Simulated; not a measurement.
**Single-point calculation, with input and output: CuI**

System: CuI (I-4m2, 2 atoms in the cell).
Method: DFT, LDA, all-electron LAPW, scalar-relativistic; levels at fixed fractional wave vectors of a strained or displaced cell, no spin polarisation.

The structure derives from an entry of the Crystallography Open Database. It belongs to a series of runs on one base structure; here: film at in-plane strain +0.01. Figures and captions count atoms from 1; the log counts them from 0 in places.

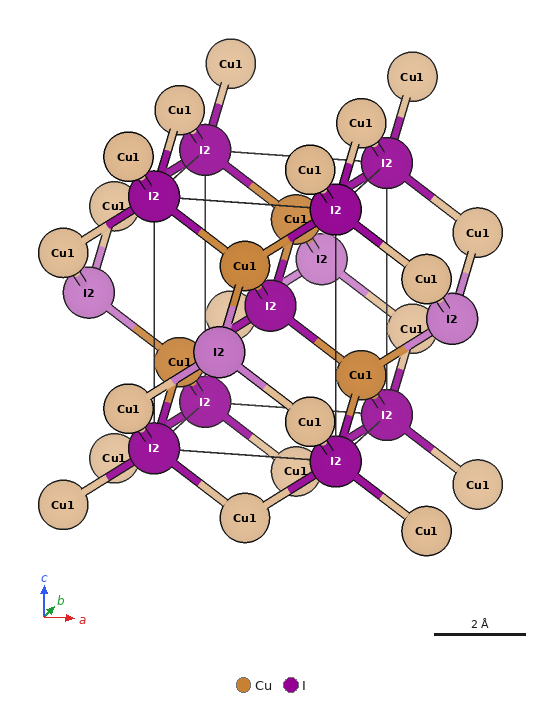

*The structure as given in the input (ball-and-stick view of the cell 2 times as large as that of the calculation, set on its symmetry axes, seen slightly off an axis; neighbours outside the cell are drawn fainter; atoms are numbered from 1 in the order of the input).*

Near neighbours in the crystal (not all of them lie inside the picture): Cu has 4 I at 2.54 Å; I has 4 Cu at 2.54 Å.

Input
```yaml
crystal:
  lattice:
    - [2.96029861921, 2.96029861921, 0.0]
    - [-2.96029861921, 2.96029861921, 0.0]
    - [0.0, 2.96029861921, 2.89107733949]
  atoms:
    - { symbol: Cu, position: [0.75, 0.25, 0.5] }
    - { symbol: I, position: [0.0, 0.0, 0.0] }
kpoints:
  mp_grid: { grid: [6, 6, 6] }
scf:
  occupations: { method: fixed }
  convergence: { dr2_threshold: 1.0e-10 }
hamiltonian:
  xc: lda
  pseudopotentials: { kind: all_electron, lapw: { basis_error: 0.0005 } }
output:
  forces: true
  stress: true
  eigenstates:
    kpoints:
      - [0.0, 0.0, 0.0]
      - [-0.5, -0.5, -0.5]
      - [-0.5, 0.5, 0.0]
      - [0.0, 0.0, -0.5]
      - [0.0, -0.5, -0.5]
      - [0.0, 0.5, 0.0]
      - [-0.5, 0.0, 0.0]
      - [-0.5, 0.0, -0.5]
  eigenvalues: true
```

Launched with:
```bash
dft run input.yaml --threads 1 --pin off --max-ram 3072MiB --backend cpu --events-out ev --progress --plain --runs-dir out
```

What the program printed
```
LAPW: plane waves up to 9.305 Å⁻¹, error target 5.0e-4 eV per atom; small_component_spin mean_spin; Cu in spheres of 1.257 Å, 19 of its electrons in bands, Dirac shells []; I in spheres of 1.287 Å, 25 of its electrons in bands, Dirac shells [] (how accurate: hamiltonian.pseudopotentials.lapw.basis_error, Limitations)
Engine: dft, x86_64-unknown-linux-gnu
Pseudopotentials: kind: all_electron
Pseudopotential: Cu, LAPW, valence charge 19, lapw/all_electron/scalar/gaussian/Cu, Koelling and Harmon's equation, gaussian nucleus
Pseudopotential: I, LAPW, valence charge 25, lapw/all_electron/scalar/gaussian/I, Koelling and Harmon's equation, gaussian nucleus
Functional definition: SPW92
  exchange = slater_x
  correlation = pw_c
davidson cushion auto → on  (no smearing: the cushion is to keep the highest requested band from converging to the state above it; pin scf.eigensolver.cushion to override)
Crystal: 2 atoms, lattice volume = 50.671 Å³
Basis set: ecut = 329.90434697987234 eV, 693 PW (Γ), exchange–correlation at level 2
Bands: 27, of which v1, the nominal top of the filled ones, is band 22 counted from 1 (21 counted from 0)
Symmetry: 8 space group operations
Space group: I-4m2 (ITA 119), of the structure as read, at distance tolerance 3.7e-5 Å
k-points: 30 of 216 (time reversal used)
Non-local potential: Cu, projectors of the file, none
Non-local potential: I, projectors of the file, none
Initial density: superposition of atomic densities (chi_scale 0.1, normalization cell, long waves kept (reshape's long-wave potential 0.00 eV rms))
Initial wavefunctions: plane waves of lowest kinetic energy (no species holds an atomic orbital)
Functional: x = slater, c = lda
iter 1 solved again at ethr=3.52e-4 eV; its pass at ethr=1.00e-1 eV (dr2=1.55e-1 eV) is discarded
SCF iter   1: F=—  HF=-238450.475526 eV  |F-HF|=—  |Δ(HF+E_count)|=         —  Δρ=1.98e-2  dr2=1.56e-1  ethr=3.52e-4  ⟨swp⟩=2.8  Hψ=5508  notcnv=0
preconditioner: auto → none  [insulator: Δε(μ)=0.464 eV  Ē_g=9.639 eV  n_scr=14 (ndim 8)  ℏωp=22.1 eV  f_vac=0.174  ε∞_Penn≈6.3]
SCF iter   2: F=—  HF=-238451.055220 eV  |F-HF|=—  |Δ(HF+E_count)|=   5.80e-1  Δρ=1.89e-2  dr2=3.35e-1  ethr=3.52e-4  ⟨swp⟩=3.0  Hψ=2795  notcnv=0  recentre
SCF iter   3: F=—  HF=-238450.164141 eV  |F-HF|=—  |Δ(HF+E_count)|=   8.91e-1  Δρ=7.01e-3  dr2=2.07e-2  ethr=3.52e-4  ⟨swp⟩=3.0  Hψ=2738  notcnv=0
SCF iter   4: F=—  HF=-238450.162717 eV  |F-HF|=—  |Δ(HF+E_count)|=         —  Δρ=2.78e-3  dr2=5.11e-3  ethr=4.72e-5  ⟨swp⟩=2.7  Hψ=2467  notcnv=0
the basis was enlarged: its passes take 168.5 KiB over the memory plan, 1 of 1 planned eigensolver slots
iter 5 solved again at ethr=7.89e-7 eV; its pass at ethr=1.16e-5 eV (dr2=3.47e-4 eV) is discarded
SCF iter   5: F=—  HF=-238450.155120 eV  |F-HF|=—  |Δ(HF+E_count)|=   7.60e-3  Δρ=6.98e-4  dr2=3.46e-4  ethr=7.89e-7  ⟨swp⟩=2.0  Hψ=4239  notcnv=0
SCF iter   6: F=—  HF=-238450.154674 eV  |F-HF|=—  |Δ(HF+E_count)|=   4.45e-4  Δρ=1.40e-4  dr2=1.43e-5  ethr=7.86e-7  ⟨swp⟩=2.9  Hψ=2490  notcnv=0
SCF iter   7: F=—  HF=-238450.154659 eV  |F-HF|=—  |Δ(HF+E_count)|=   1.52e-5  Δρ=2.38e-5  dr2=5.41e-7  ethr=3.26e-8  ⟨swp⟩=3.0  Hψ=2687  notcnv=0
SCF iter   8: F=—  HF=-238450.154659 eV  |F-HF|=—  |Δ(HF+E_count)|=   5.44e-7  Δρ=6.24e-6  dr2=3.62e-8  ethr=1.23e-9  ⟨swp⟩=2.2  Hψ=2415  notcnv=0
SCF iter   9: F=—  HF=-238450.154659 eV  |F-HF|=—  |Δ(HF+E_count)|=   4.11e-8  Δρ=8.33e-7  dr2=5.95e-10  ethr=8.23e-11  ⟨swp⟩=2.9  Hψ=2513  notcnv=0
SCF iter  10: F=-238450.154659 eV  HF=-238450.154659 eV  |F-HF|=2.91e-10  |Δ(HF+E_count)|=   1.14e-9  Δρ=5.24e-8  dr2=2.47e-12  ethr=3.04e-12 (applied; sched 1.35e-12)  ⟨swp⟩=2.2  Hψ=2414  notcnv=0
SCF 1 converged in 10 iterations: F = -238450.154659 eV  dr2 = 2.47e-12
```

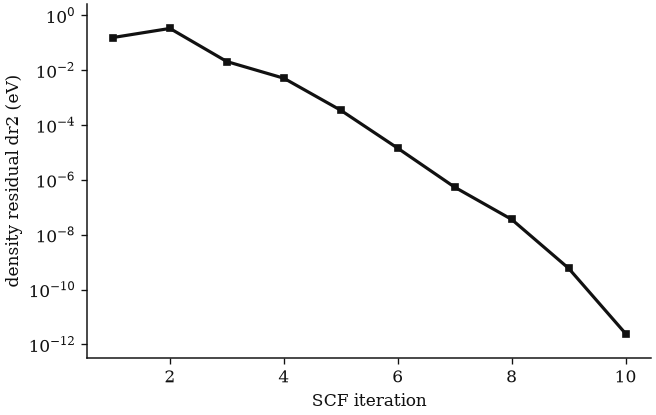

*Convergence of the self-consistent field: density residual dr2 against the SCF iteration.*

The residual comes down, with one marked jump up, by a factor of about 2, at step 2.

```
NSCF: frozen V_eff on 8 k-points
SCF converged after 10 iterations
Free energy (F): -238450.154659 eV
Harris-Foulkes:  -238450.154659 eV  (|F-HF|=2.91e-10)
Internal energy: -238450.154659 eV  (E = F + TS)
E sigma→0 (E₀):  -238450.154659 eV
Fermi energy:    10.508990 eV
--- Per-component energies (eV) ---
  E_band       = -1795.402880
  E_kinetic    = 250443.135448
  E_xc         = -6553.032913
  E_electrostatic = -482340.257194  (all electrons and nuclei)
  E_smearing   = -0.000000  (= −TS)
  E_closure    = 0.000000  (closes the sum)
  E_atoms      = -238443.162664  (free atoms, spherical and without spin; not in F)
  Σ components = -238450.154659   (vs F -238450.154659, Δ=0.00e0)
  Basis errors (estimates in eV, not in F): energy 2.1e-4 per atom: plane waves 2.0e-4 (1.1e-4 summed), levels above the bands 0.0e0, relativity 5.2e-9, radial functions 1.8e-5, core shells 2.4e-8; eigenvalues (radial functions only) 5.9e-7; not estimated: angular momenta, meshes, grids; target (lapw.basis_error) 5.0e-4; muffin-tin radii Cu 1.257 Å, I 1.287 Å
--- Forces (eV/Å), atoms counted from 1 ---
  atom   1  Cu    -0.00000000     0.00000000     0.00000000
  atom   2  I      0.00000000     0.00000000     0.00000000
  max |Σ_I F_I| component: 1.39e-17 eV/Å
--- Stress (GPa, compression-positive) ---
       -0.480283       0.000000       0.000000
        0.000000      -0.480283       0.000000
        0.000000       0.000000       0.012510
  P = ⅓ Tr σ = -0.3160 GPa (-3.160 kbar)
--- Band table (eV; the first three rows and the last of 30) ---
  k-point 0: bands = ["-165.0641", "-112.2594", "-112.2594", "-112.2557", "-100.6180", "-58.4745", "-58.4729", "-58.4729", "-35.3493", "-35.3459", "-35.3459", "-35.3405", "-35.3361", "-4.1109", "6.3642", "6.3642", "6.3903", "8.1311", "8.1561", "10.4637", "10.4637", "10.5090", "11.6815", "15.2411", "15.2411", "15.2794", "18.5344"]
  k-point 1: bands = ["-165.0641", "-112.2594", "-112.2594", "-112.2557", "-100.6180", "-58.4745", "-58.4729", "-58.4729", "-35.3495", "-35.3456", "-35.3456", "-35.3404", "-35.3362", "-3.8974", "5.8232", "6.3386", "6.3386", "8.0926", "8.1583", "9.5721", "9.8333", "9.8333", "13.3516", "14.1303", "16.3233", "16.3233", "17.9617"]
  k-point 2: bands = ["-165.0641", "-112.2594", "-112.2594", "-112.2557", "-100.6180", "-58.4746", "-58.4729", "-58.4729", "-35.3498", "-35.3451", "-35.3451", "-35.3400", "-35.3363", "-3.4190", "4.8270", "6.2962", "6.2962", "8.0039", "8.2130", "8.7707", "8.9354", "8.9354", "13.0512", "13.6985", "18.4461", "18.6043", "18.6043"]
  k-point 29: bands = ["-165.0641", "-112.2594", "-112.2594", "-112.2557", "-100.6180", "-58.4745", "-58.4730", "-58.4730", "-35.3485", "-35.3461", "-35.3453", "-35.3405", "-35.3358", "-3.1799", "4.6270", "5.7363", "6.2954", "8.0496", "8.0854", "8.2264", "8.4714", "8.8358", "14.2603", "14.5770", "17.9012", "17.9162", "20.9518"]
```

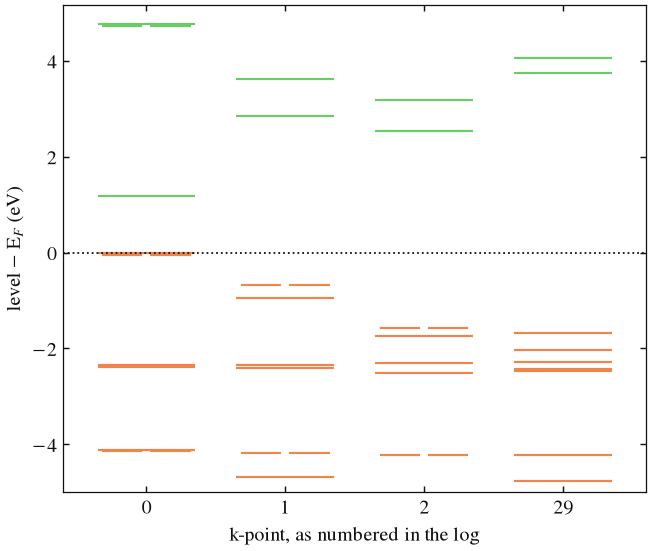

*Kohn–Sham levels near the Fermi level (dotted) at the few k-points that the log prints; levels within 0.02 eV of each other stand side by side.*

Among these points the highest filled and lowest empty levels are 1.17 eV apart, which is the gap on the mesh.

Key numbers

```json
{"quantity": "outcome", "value": "converged"}
{"quantity": "space group (tolerance 0.01 Å)", "value": "I-4m2 (119)"}
{"quantity": "electrons in bands", "value": "44"}
{"quantity": "free energy", "value": "−238450.1547 eV"}
{"quantity": "Fermi energy", "value": "10.509 eV"}
{"quantity": "gap on the k-point mesh", "value": "1.17 eV"}
{"quantity": "pressure", "value": "−0.32 GPa"}
{"quantity": "largest force (length of the vector)", "value": "under 0.001 eV/Å"}
{"quantity": "hardware", "value": "1 thread of Intel Xeon (Granite Rapids), 64 GiB of memory available, shared host"}
{"quantity": "wall time", "value": "14 s"}
{"quantity": "peak memory", "value": "0.36 GiB"}
```
